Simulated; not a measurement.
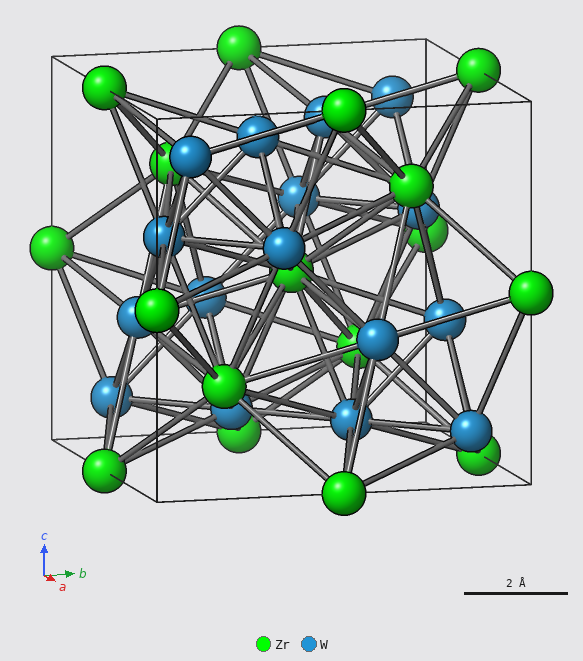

Normal modes of solid ZrW2, at the zone centre. A ball-and-stick model of the conventional cell (4 times the calculation's cell), seen slightly off an axis. Lengths and directions refer to the drawn axes.

These are results of an electronic-structure code, DFT PBEsol, scalar-relativistic, plane waves, PAW, not measurements.

The input:
```yaml
crystal:
  lattice:
    - [0.0, 3.7899618628, 3.7899618628]
    - [3.7899618628, 0.0, 3.7899618628]
    - [3.7899618628, 3.7899618628, 0.0]
  atoms:
    - { symbol: Zr, position: [0.5, 0.5, 0.5] }
    - { symbol: Zr, position: [0.75, 0.75, 0.75] }
    - { symbol: W, position: [0.125, 0.125, 0.125] }
    - { symbol: W, position: [0.625, 0.125, 0.125] }
    - { symbol: W, position: [0.125, 0.125, 0.625] }
    - { symbol: W, position: [0.125, 0.625, 0.125] }
basis:
  ecutwfc: 420
kpoints:
  mp_grid: { grid: [8, 8, 8] }
hamiltonian:
  xc: pbesol
scf:
  occupations: { method: fermi_dirac, width: 0.15 }
output:
  eigenvalues: true
phonons:
  method: dfpt
  eigenvectors: true
```

The frequencies depend somewhat on the k-mesh and the smearing.

Question: List the optical modes.

Answer: The calculation's cell holds 6 atoms, so there are 15 optical modes, in 6 levels. The optical modes span T₂u + 2T₁u + E_u + T₂g + A₂u. No level is unstable.

| level | symmetry | frequency (cm⁻¹) | activity |
| --- | --- | --- | --- |
| 1 | T₂u | 133 | silent |
| 2 | T₁u | 164 | infrared-active |
| 3 | E_u | 170 | silent |
| 4 | T₂g | 202 | Raman-active |
| 5 | T₁u | 206 | infrared-active |
| 6 | A₂u | 265 | silent |

In this calculation the crystal has no gap, so free carriers would screen its infrared response.

The displacement patterns (one member of each degenerate set):

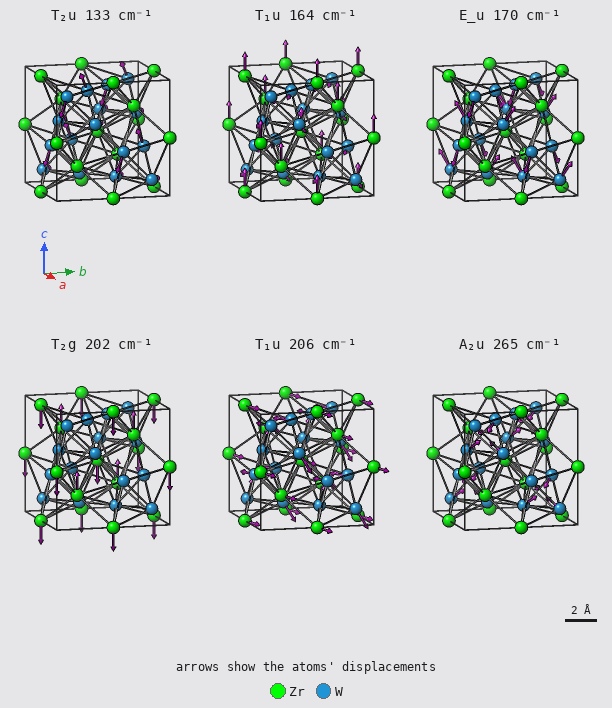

Cost: the PBEsol phonon run behind this needed 98 s on 2 threads (processor not recorded). The program was a development build.
